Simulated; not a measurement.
# CdAu: what the electrons do

Space group Pm-3m; the calculation finds a residual pressure of about 7 GPa at this fixed cell.

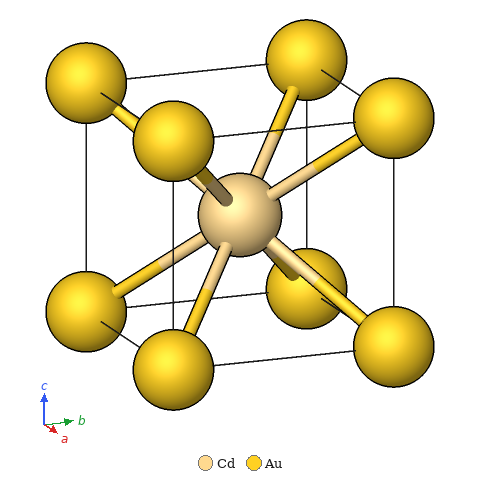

The conventional cell.

```
Cd Au
1.0
     3.32000    0.00000    0.00000
     0.00000    3.32000    0.00000
     0.00000    0.00000    3.32000
Cd Au
1 1
Direct
  0.50000 0.50000 0.50000
  0.00000 0.00000 0.00000
```

These are results of DFT PBE, scalar-relativistic, plane waves, PAW, not measurements.

Core electrons are frozen (PAW), so the maps are meaningful between the atoms, not at the nuclei.

### 1. Bonding charge

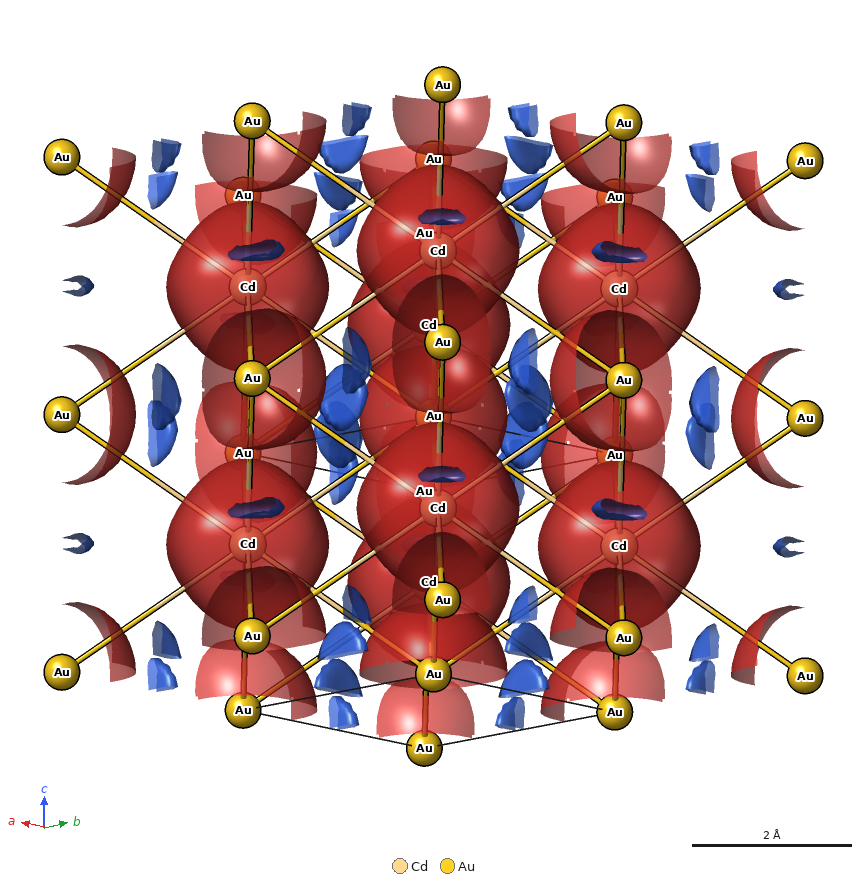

Deformation density (self-consistent density less superposed neutral spherical atoms): blue surfaces at +0.03 and red ones at −0.03 e/Å³, in the conventional cell, repeated, seen at an oblique angle (the regions close to the nuclei are left out). Cores are masked to 0.9 Å (Cd) and 0.9 Å (Au).

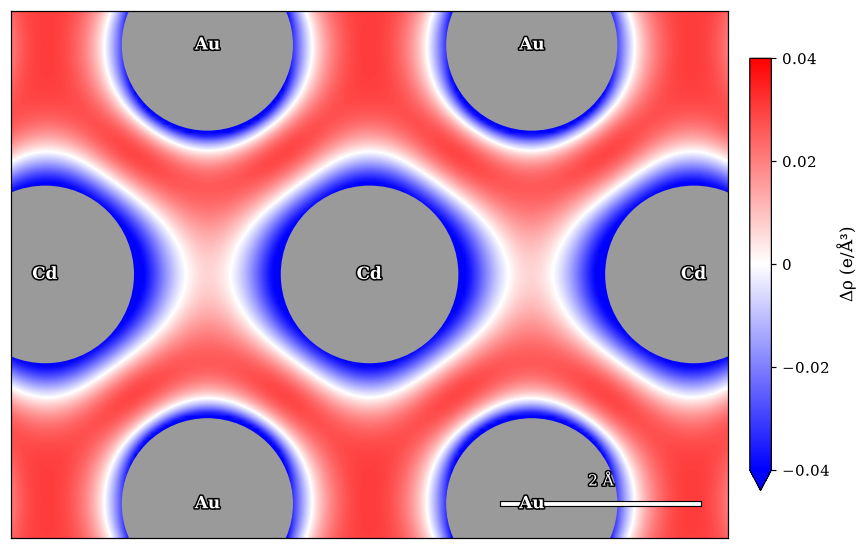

Also shown: a map on the (101) plane of the conventional cell, with grey discs over the atomic cores.

Where does charge go when the atoms form this crystal?

Answer. Au–Cd (2.88 Å): Δρ is +0.03 e/Å³ at the midpoint.
- Cd–Cd (3.32 Å): Δρ is +0.007 e/Å³ at the midpoint.
- Au–Au (3.32 Å): Δρ is +0.03 e/Å³ at the midpoint.
- Over the whole cell, outside the masked cores, the largest gain, 0.03 e/Å³, lies 1.7 Å from a gold nucleus and 2.2 Å from a cadmium one, and the largest loss lies at the edge of the masked core of Cd.
- The rearranged charge, half the integral of |Δρ|, is about 0.22 e an atom.

### 2. States by energy

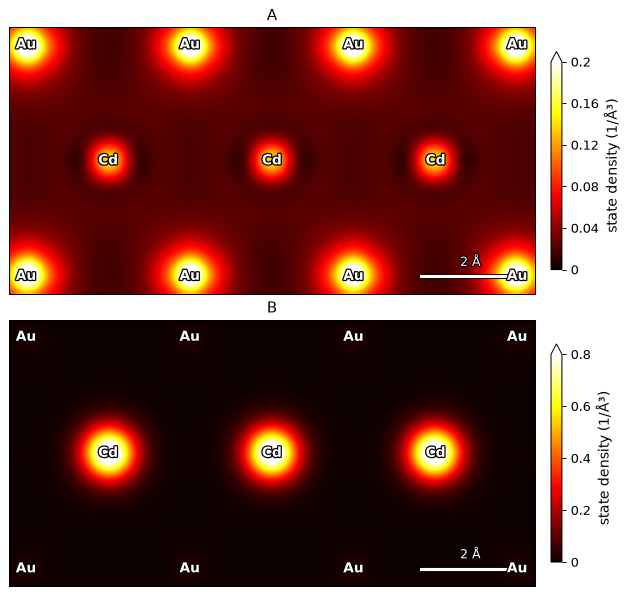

CdAu: densities of the states in two energy windows, on the (110) plane of the conventional cell.

The windows, about the Fermi level, are −9.8 to −6.5 eV and −0.25 to +0.25 eV. Which panel shows which?

Answer. Panel A: −0.25 to +0.25 eV, the states at the Fermi level, mainly Au 6s (50 %), Cd 5s (35 %) and Au 5d (15 %).
Panel B: −9.8 to −6.5 eV, the lower third of the occupied valence band, mainly Cd 4d (85 %).
The characters are Löwdin shares on a minimal set of atomic orbitals.

### 3. Moving an atom

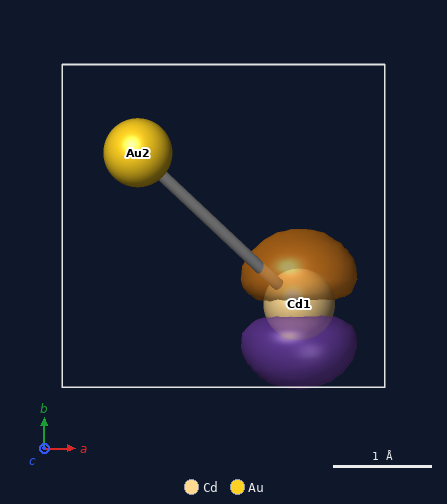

CdAu: one atom of the 2-atom cell (and its periodic copies) was moved a little. Density after less density before, orange at +1 and purple at −1 e/Å³, seen along the c axis; cell a = 3.32 Å, b = 3.32 Å, c = 3.32 Å, α = 90.00°, β = 90.00°, γ = 90.00°. The lobes lie largely inside the PAW sphere, where the density is a smoothed one.

Which atom moved, and which way?

Answer. Cd1 moved towards the orange lobe, upwards in the picture. In the run the shift was 0.10 Å along [0 1 0] in the axes of the cell drawn.

How much does the computed force on the atom change?

Answer. The force on it changes by 0.44 eV/Å along the move, against it: a stiffness of about 4.4 eV/Å² for this sublattice shift.

Run times: 20 s (base cell), 4.5 s (state densities) and 27 s (moved atom), on 1 thread of Arm Neoverse N1, with other jobs on the host.
